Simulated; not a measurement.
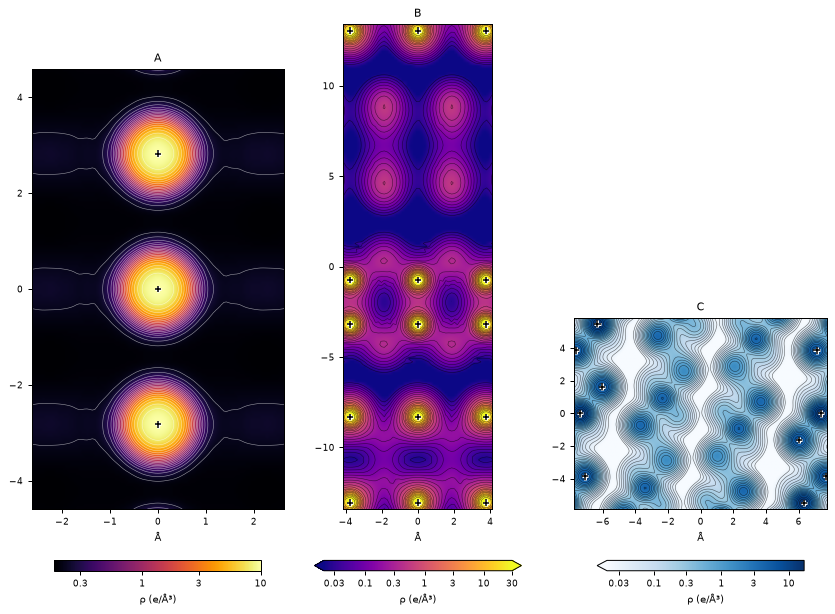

The valence charge density (pseudo) of 3 systems, each on a plane through atoms (crosses mark nuclei in the plane).

Computed with Kohn-Sham DFT of a periodic cell, r2SCAN0, built-in PAW.

System 1: Ti, the (100) plane of the conventional cell. Space group P6/mmm; a cell that goes back to a database of computed crystals (as listed there, or changed since), not necessarily the ambient phase.

```
Ti
1.0
     4.56737    0.00000    0.00000
    -2.28369    3.95546    0.00000
     0.00000    0.00000    2.82624
Ti
3
Cartesian
  2.2837 1.3185 1.4131
  0.0000 2.6370 1.4131
  0.0000 0.0000 0.0000
```

System 2: GaSe, the (100) plane of the conventional cell. Space group R3m; a cell that goes back to a database of computed crystals (as listed there, or changed since), not necessarily the ambient phase.

```
Se Ga
1.0
     3.77418    0.00000    0.00000
    -1.88709    3.26854    0.00000
     0.00000    0.00000   26.11410
Se Ga
6 6
Direct
  0.33333 0.66667 0.24264
  0.00000 0.00000 0.57597
  0.66667 0.33333 0.90931
  0.66667 0.33333 0.09101
  0.33333 0.66667 0.42434
  0.00000 0.00000 0.75767
  0.66667 0.33333 0.28687
  0.33333 0.66667 0.62021
  0.00000 0.00000 0.95354
  0.00000 0.00000 0.04681
  0.66667 0.33333 0.38015
  0.33333 0.66667 0.71348
```

System 3: SnO$_{2}$, the (111) plane of the conventional cell. Space group R-3m; a cell that goes back to a database of computed crystals (as listed there, or changed since), not necessarily the ambient phase; not relaxed (largest force 1.2 eV/Å); computed pressure about −13 GPa in this cell.

```xyz
9
Lattice="3.2342 0.0000 0.0000 -1.6171 2.8009 0.0000 0.0000 0.0000 14.4018" Properties=species:S:1:pos:R:3 pbc="T T T"
Sn    0.0000    1.8673    2.4003
Sn    0.0000    0.0000    7.2009
Sn    1.6171    0.9336   12.0014
O     1.6171    0.9336    1.3849
O     0.0000    1.8673    6.1856
O     0.0000    0.0000   10.9861
O     0.0000    0.0000    3.4157
O     1.6171    0.9336    8.2162
O     0.0000    1.8673   13.0169
```

### Which map belongs to which system?

Panel A is system 1, Ti: the plane holds Ti. Ti–Ti (2.83 Å): ρ is about 0.19 e/Å³ halfway. Panel B is system 2, GaSe: the plane holds Se and Ga. Ga–Ga (2.44 Å): the density is about 0.46 e/Å³ at the midpoint. Panel C is system 3, SnO$_{2}$: the plane holds Sn and O. Sn–O (2.13 Å): ρ at the midpoint is about 0.59 e/Å³.

Wall times: r2SCAN0 single point (3 atoms), 20 s; r2SCAN0 band structure (2 runs, 3 to 4 atoms), 88 to 99 s each. They ran on one NVIDIA H100 GPU, with 2 threads of AMD EPYC 7R13 (Zen 3). Each time covers all that its run computed. The hosts were shared with other jobs. The program was a development build.
